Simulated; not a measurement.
# MoW (Cmmm): equation of state

How stiff is MoW in PBE, and what volume does it want? The cell is scaled to several volumes.

All numbers are computed with an electronic-structure code; they aren't measurements. Logs are shortened: lines on timing, memory, paths and dates and some standing lists are left out, and cuts for length are marked.

### 1 Starting point

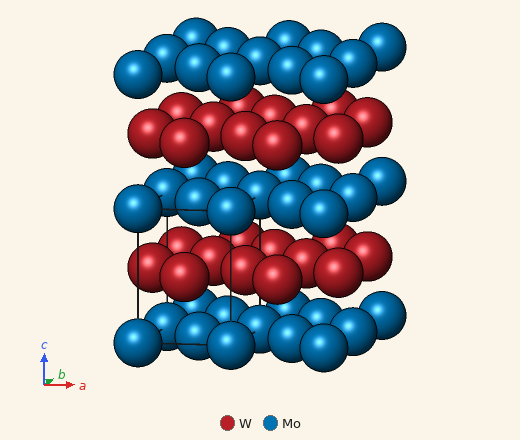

The structure, seen slightly off an axis (tungsten red, molybdenum blue).

The cell comes from a database or a generator and needn't be the stable form of this composition.

### 2 Single point, PBE, 14.88 Å³/atom (volume scaled by 0.94)

Contents of input.yaml:

```yaml
crystal:
  lattice:
    - [1.5470433947, -2.1886886452, 0.0]
    - [1.5470433947, 2.1886886452, 0.0]
    - [0.0, 0.0, 4.395005197]
  atoms:
    - { symbol: W, position: [0.5, 0.5, 0.5] }
    - { symbol: Mo, position: [0.0, 0.0, 0.0] }
hamiltonian:
  xc: pbe
  pseudopotentials: { kind: paw }
kpoints:
  mp_grid: { grid: [10, 10, 6] }
scf:
  occupations: { method: fermi_dirac, width: 0.05 }
output:
  forces: true
  stress: true
  eigenvalues: true
  write_density: true
  write_potential: true
  elf: true
  volumetric_format: npy
```

Potentials or basis: built-in PAW.

The run is started by

```sh
> dft run input.yaml --threads 2 --pin off --max-ram 5120MiB --backend cpu --events-out ev --progress --plain --runs-dir out
```

Log:

```text
Warning: RAYON_NUM_THREADS=2 ignored (pool sized by the plan → 2); use --threads N
Engine: dft, aarch64-unknown-linux-gnu
Pseudopotentials: kind: paw
Pseudopotential: W, paw, valence charge 14, recommended cutoff 420 eV (normal), W.paw
Pseudopotential: Mo, paw, valence charge 14, recommended cutoff 420 eV (normal), Mo.paw
Functional definition: PBE
  parameter kappa = 0.804
  parameter beta = 0.06672455060314922
  exchange = pbe_x(kappa = kappa, mu = beta*pi^2/3)
  correlation = pbe_c(beta = beta)
Crystal: 2 atoms, lattice volume = 29.763 Å³
Basis set: ecut = 420 eV, 609 PW (Γ), exchange–correlation on 36×36×60 points (8 copies of the dense FFT grid, shifted against one another)
Bands: 18, of which v1, the nominal top of the filled ones, is band 14 counted from 1 (13 counted from 0)
Symmetry: 8 space group operations
Space group: Cmmm (ITA 65), of the structure as read, at distance tolerance 3.1e-5 Å
k-points: 124 of 600
Non-local potential: W, projectors of the file, l = 0: 3, l = 1: 2, l = 2: 2, l = 3: 1
Non-local potential: Mo, projectors of the file, l = 0: 3, l = 1: 2, l = 2: 2, l = 3: 1
PAW form: soft (Blöchl's): semilocal exchange-correlation on the pseudo side does not see the compensation charge
PAW one-centre angular grid: W, 590 points (default); XC on 64 Gauss nodes
PAW one-centre angular grid: Mo, 590 points (default); XC on 64 Gauss nodes
Initial density: superposition of atomic densities (neutral atoms: chi_scale 0, normalization atom), corrected by the library's trained network
Initial wavefunctions: pseudopotential atomic-orbital guess
Functional: x = pbe(κ = 0.804, μ = 0.2195149727645171), c = pbe(β = 0.06672455060314922)
SCF iter   1: F=—  HF=-15340.689818 eV  |F-HF|=—  |Δ(HF+E_count)|=         —  Δρ=3.87e-3  dr2=5.97e-3  ethr=1.77e-3  ⟨swp⟩=5.3  Hψ=10019  notcnv=0
preconditioner: auto → none  [metal: Δε(μ)=0.012 eV  Ē_g=5.524 eV  σ=0.050 eV  W_gap=0.06  n_scr=6 (ndim 8)  ℏωp=23.6 eV  f_vac=0.000  D(μ)=1.36/eV (n_scr^D=18)  sad-step TF]
SCF iter   2: F=—  HF=-15340.689910 eV  |F-HF|=—  |Δ(HF+E_count)|=   9.19e-5  Δρ=2.65e-3  dr2=4.28e-3  ethr=2.13e-5  ⟨swp⟩=1.5  Hψ=3512  notcnv=0
SCF iter   3: F=—  HF=-15340.689407 eV  |F-HF|=—  |Δ(HF+E_count)|=   5.02e-4  Δρ=3.66e-4  dr2=2.13e-5  ethr=1.53e-5  ⟨swp⟩=1.5  Hψ=2347  notcnv=0
SCF iter   4: F=—  HF=-15340.689395 eV  |F-HF|=—  |Δ(HF+E_count)|=   1.26e-5  Δρ=9.71e-5  dr2=3.26e-6  ethr=7.61e-8  ⟨swp⟩=2.0  Hψ=3793  notcnv=0
SCF iter   5: F=—  HF=-15340.689395 eV  |F-HF|=—  |Δ(HF+E_count)|=   9.94e-9  Δρ=2.87e-5  dr2=3.04e-7  ethr=1.16e-8  ⟨swp⟩=2.0  Hψ=2783  notcnv=0
SCF iter   6: F=-15340.689395 eV  HF=-15340.689395 eV  |F-HF|=5.46e-11  |Δ(HF+E_count)|=   2.19e-8  Δρ=3.79e-6  dr2=1.83e-9  ethr=3.57e-10  ⟨swp⟩=8.3  Hψ=12740  notcnv=0
SCF 1 converged in 6 iterations: F = -15340.689395 eV  dr2 = 1.83e-9
SCF converged after 6 iterations
Free energy (F): -15340.689395 eV
Harris-Foulkes:  -15340.689395 eV  (|F-HF|=5.46e-11)
Internal energy: -15340.678262 eV  (E = F + TS)
E sigma→0 (E₀):  -15340.683829 eV
Entropy (-TS):   -0.011132 eV (-5.566 meV/atom)
Fermi energy:    23.368965 eV
--- Per-component energies (eV) ---
  E_band       = -97.245707
  E_kinetic    = 896.983202
  E_local      = -1302.712396  (includes V_loc(G=0)·N_el)
  E_nonlocal   = 143.696402
  E_hartree    = 452.494529
  E_xc         = -452.622026
  E_vxc        = -470.751487  (∫ρ·V_xc dr)
  E_paw        = -11764.218615  (= ΣΔE_a)
  E_vpaw       = -269.450242  (= ΣTr[D̂ρ^β])
  E_aug_tail   = -0.000014  (compensation charges beyond the density's cutoff)
  E_ewald      = -3314.299343
  E_smearing   = -0.011132  (= −TS)
  E_closure    = 0.000000  (closes the sum)
  Σ components = -15340.689395   (vs F -15340.689395, Δ=0.00e0)
--- Forces (eV/Å), atoms counted from 1 ---
  atom   1  W      0.00000000     0.00000000     0.00000000
  atom   2  Mo     0.00000000     0.00000000     0.00000000
  max |Σ_I F_I| component: 6.51e-30 eV/Å
--- Stress (GPa, compression-positive) ---
       23.944092       0.000000       0.000000
        0.000000      23.200920       0.000000
        0.000000       0.000000      22.086755
  P = ⅓ Tr σ = 23.0773 GPa (230.773 kbar)
--- Band table (eV; the first three rows and the last of 124) ---
  k-point 0: bands = ["-50.6400", "-37.8404", "-15.1890", "-14.4789", "-14.2071", "-11.7641", "-11.3712", "-11.1561", "14.4350", "17.3248", "19.5496", "21.8653", "21.8703", "21.9425", "24.6448", "25.0454", "25.2061", "25.7117"]
  k-point 1: bands = ["-50.6399", "-37.8412", "-15.1479", "-14.4749", "-14.2071", "-11.8223", "-11.3779", "-11.1561", "14.7466", "17.4453", "19.6748", "21.6680", "21.8206", "22.2668", "23.6977", "24.9155", "25.1949", "25.6342"]
  k-point 2: bands = ["-50.6397", "-37.8428", "-15.0614", "-14.4671", "-14.2069", "-11.9428", "-11.3913", "-11.1560", "15.5213", "17.6757", "20.0332", "21.1705", "21.5981", "22.2407", "23.2036", "24.5351", "25.1789", "25.3315"]
  k-point 123: bands = ["-50.4827", "-37.5637", "-15.5606", "-15.0189", "-14.7680", "-12.5494", "-11.9668", "-11.7275", "18.1852", "18.5065", "19.5303", "19.5889", "22.3536", "22.7272", "23.4819", "23.6337", "27.9622", "29.5311"]
```

Run time: 2.5 s. Hardware: 2 threads of Arm Neoverse V1, shared host; peak memory 0.35 GiB.

What came out:

* Free energy: -15340.6894 eV
* Pressure: 23.1 GPa
* Band gap on the k mesh: none (metal or under the smearing width)

### 3 Single point, PBE, 15.20 Å³/atom (volume scaled by 0.96)

Contents of input.yaml:

```yaml
crystal:
  lattice:
    - [1.5579384254, -2.2041024533, 0.0]
    - [1.5579384254, 2.2041024533, 0.0]
    - [0.0, 0.0, 4.4259569576]
  atoms:
    - { symbol: W, position: [0.5, 0.5, 0.5] }
    - { symbol: Mo, position: [0.0, 0.0, 0.0] }
hamiltonian:
  xc: pbe
  pseudopotentials: { kind: paw }
kpoints:
  mp_grid: { grid: [10, 10, 6] }
scf:
  occupations: { method: fermi_dirac, width: 0.05 }
output:
  forces: true
  stress: true
  eigenvalues: true
```

Potentials or basis: built-in PAW.

The run is started by

```sh
> dft run input.yaml --threads 2 --pin off --max-ram 5120MiB --backend cpu --events-out ev --progress --plain --runs-dir out
```

Wall time 1.8 s (2 threads of Arm Neoverse V1, shared host); peak memory 0.35 GiB.

The run converged. Its results:

```yaml
Free_energy: -15340.7655 eV
Pressure: 15.6 GPa
Band_gap_on_the_k_mesh: none (metal or under the smearing width)
```

### 4 Single point, PBE, 15.51 Å³/atom (volume scaled by 0.98)

Changes to input.yaml since step 3:

```diff
@@ -2,5 +2,5 @@
   lattice:
-    - [1.5579384254, -2.2041024533, 0.0]
-    - [1.5579384254, 2.2041024533, 0.0]
-    - [0.0, 0.0, 4.4259569576]
+    - [1.5686831679, -2.2193036402, 0.0]
+    - [1.5686831679, 2.2193036402, 0.0]
+    - [0.0, 0.0, 4.4564817633]
   atoms:
```

The run is started by

```sh
> dft run input.yaml --threads 2 --pin off --max-ram 5120MiB --backend cpu --events-out ev --progress --plain --runs-dir out
```

Run time: 1.8 s. Hardware: 2 threads of Arm Neoverse V1, shared host; peak memory 0.35 GiB.

The run converged. Its results:

* Free energy: -15340.8133 eV
* Pressure: 8.8 GPa
* Band gap on the k mesh: none (metal or under the smearing width)

### 5 Single point, PBE, 15.83 Å³/atom

Changes to input.yaml since step 4:

```diff
@@ -2,5 +2,5 @@
   lattice:
-    - [1.5686831679, -2.2193036402, 0.0]
-    - [1.5686831679, 2.2193036402, 0.0]
-    - [0.0, 0.0, 4.4564817633]
+    - [1.5792827, -2.23429939, 0.0]
+    - [1.5792827, 2.23429939, 0.0]
+    - [0.0, 0.0, 4.48659404]
   atoms:
```

Potentials or basis: built-in PAW.

The run is started by

```sh
> dft run input.yaml --threads 2 --pin off --max-ram 5120MiB --backend cpu --events-out ev --progress --plain --runs-dir out
```

Log:

```text
Warning: RAYON_NUM_THREADS=2 ignored (pool sized by the plan → 2); use --threads N
Engine: dft, aarch64-unknown-linux-gnu
Pseudopotentials: kind: paw
Pseudopotential: W, paw, valence charge 14, recommended cutoff 420 eV (normal), W.paw
Pseudopotential: Mo, paw, valence charge 14, recommended cutoff 420 eV (normal), Mo.paw
Functional definition: PBE
  parameter kappa = 0.804
  parameter beta = 0.06672455060314922
  exchange = pbe_x(kappa = kappa, mu = beta*pi^2/3)
  correlation = pbe_c(beta = beta)
Crystal: 2 atoms, lattice volume = 31.663 Å³
Basis set: ecut = 420 eV, 633 PW (Γ), exchange–correlation on 40×40×60 points (8 copies of the dense FFT grid, shifted against one another)
Bands: 18, of which v1, the nominal top of the filled ones, is band 14 counted from 1 (13 counted from 0)
Symmetry: 8 space group operations
Space group: Cmmm (ITA 65), of the structure as read, at distance tolerance 3.2e-5 Å
k-points: 124 of 600
[... 35 lines left out ...]
  E_ewald      = -3246.641596
  E_smearing   = -0.011458  (= −TS)
  E_closure    = -0.000000  (closes the sum)
  Σ components = -15340.835586   (vs F -15340.835586, Δ=0.00e0)
--- Forces (eV/Å), atoms counted from 1 ---
  atom   1  W      0.00000000     0.00000000     0.00000000
  atom   2  Mo    -0.00000000     0.00000000     0.00000000
  max |Σ_I F_I| component: 1.97e-31 eV/Å
--- Stress (GPa, compression-positive) ---
        3.546169       0.000000       0.000000
        0.000000       2.610818       0.000000
        0.000000       0.000000       1.681643
  P = ⅓ Tr σ = 2.6129 GPa (26.129 kbar)
--- Band table (eV; the first three rows and the last of 124) ---
  k-point 0: bands = ["-52.3138", "-39.4567", "-16.7454", "-16.1898", "-15.9649", "-13.4097", "-13.0666", "-12.8875", "13.1351", "16.1146", "18.2685", "20.3969", "20.4020", "20.4697", "22.8139", "23.3262", "23.4908", "23.9609"]
  k-point 1: bands = ["-52.3137", "-39.4572", "-16.7173", "-16.1871", "-15.9648", "-13.4501", "-13.0712", "-12.8875", "13.4256", "16.2063", "18.3847", "20.2178", "20.3570", "20.7677", "21.9384", "23.2192", "23.4813", "23.8775"]
  k-point 2: bands = ["-52.3136", "-39.4581", "-16.6591", "-16.1818", "-15.9647", "-13.5326", "-13.0804", "-12.8874", "14.1596", "16.3391", "18.7168", "19.7640", "20.1465", "20.6173", "21.6283", "22.8778", "23.4671", "23.6092"]
  k-point 123: bands = ["-52.1934", "-39.2395", "-17.0770", "-16.6378", "-16.4302", "-14.0396", "-13.5575", "-13.3516", "16.9888", "17.2897", "18.2130", "18.2758", "20.8425", "21.2006", "21.8833", "22.0247", "25.9674", "27.4291"]
```

It took 1.9 s on 2 threads of Arm Neoverse V1, shared host; peak memory 0.35 GiB.

Results:

| Quantity | Value |
| --- | --- |
| Free energy | -15340.8356 eV |
| Pressure | 2.6 GPa |
| Band gap on the k mesh | none (metal or under the smearing width) |

### 6 Single point, PBE, 16.15 Å³/atom (volume scaled by 1.02)

Changes to input.yaml since step 5:

```diff
@@ -2,5 +2,5 @@
   lattice:
-    - [1.5792827, -2.23429939, 0.0]
-    - [1.5792827, 2.23429939, 0.0]
-    - [0.0, 0.0, 4.48659404]
+    - [1.5897418306, -2.2490965059, 0.0]
+    - [1.5897418306, 2.2490965059, 0.0]
+    - [0.0, 0.0, 4.5163074492]
   atoms:
```

Potentials or basis: built-in PAW.

The run is started by

```sh
> dft run input.yaml --threads 2 --pin off --max-ram 5120MiB --backend cpu --events-out ev --progress --plain --runs-dir out
```

Run time: 1.9 s. Hardware: 2 threads of Arm Neoverse V1, shared host; peak memory 0.35 GiB.

The run converged. Its results:

```yaml
Free_energy: -15340.8348 eV
Pressure: -2.9 GPa
Band_gap_on_the_k_mesh: none (metal or under the smearing width)
```

### 7 Single point, PBE, 16.46 Å³/atom (volume scaled by 1.04)

Changes to input.yaml since step 6:

```diff
@@ -2,5 +2,5 @@
   lattice:
-    - [1.5897418306, -2.2490965059, 0.0]
-    - [1.5897418306, 2.2490965059, 0.0]
-    - [0.0, 0.0, 4.5163074492]
+    - [1.6000651188, -2.2637014379, 0.0]
+    - [1.6000651188, 2.2637014379, 0.0]
+    - [0.0, 0.0, 4.5456349427]
   atoms:
```

The run is started by

```sh
> dft run input.yaml --threads 2 --pin off --max-ram 5120MiB --backend cpu --events-out ev --progress --plain --runs-dir out
```

Wall time 2 s (2 threads of Arm Neoverse V1, shared host); peak memory 0.35 GiB.

It converged, with:

```
Free energy            : -15340.8132 eV
Pressure               : -7.9 GPa
Band gap on the k mesh : none (metal or under the smearing width)
```

### 8 Single point, PBE, 16.78 Å³/atom (volume scaled by 1.06)

Changes to input.yaml since step 7:

```diff
@@ -2,5 +2,5 @@
   lattice:
-    - [1.6000651188, -2.2637014379, 0.0]
-    - [1.6000651188, 2.2637014379, 0.0]
-    - [0.0, 0.0, 4.5456349427]
+    - [1.6102568911, -2.2781203072, 0.0]
+    - [1.6102568911, 2.2781203072, 0.0]
+    - [0.0, 0.0, 4.5745888122]
   atoms:
@@ -19 +19,5 @@
   eigenvalues: true
+  write_density: true
+  write_potential: true
+  elf: true
+  volumetric_format: npy
```

The run is started by

```sh
> dft run input.yaml --threads 2 --pin off --max-ram 5120MiB --backend cpu --events-out ev --progress --plain --runs-dir out
```

Run time: 2.8 s. Hardware: 2 threads of Arm Neoverse V1, shared host; peak memory 0.36 GiB.

It converged, with:

```
Free energy            : -15340.7728 eV
Pressure               : -12.4 GPa
Band gap on the k mesh : none (metal or under the smearing width)
```

### 9 Equation of state, PBE

Potentials or basis: built-in PAW.

No new run: the results of the series are fitted here.

What came out:

* Equilibrium volume: 15.98 Å³/atom
* Bulk modulus at fixed shape and positions: 280 GPa
* Pressure derivative of the bulk modulus: 4.2

Energy against volume, from the lowest point:
```tsv
volume (Å³/atom)	energy (meV/atom)
14.881	73.10
15.198	35.05
15.515	11.13
15.831	0.00
16.148	0.40
16.465	11.21
16.781	31.39
```

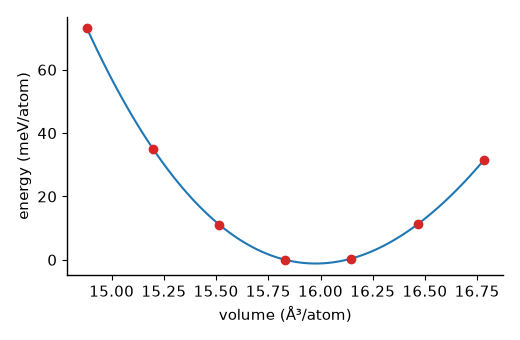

E(V) and its fit.

Caveat: the cell was scaled at fixed shape and fractional positions, which overstates the stiffness of a crystal with free parameters, most of all of layers and chains. Spin-orbit coupling is left out, which matters for the levels of W.
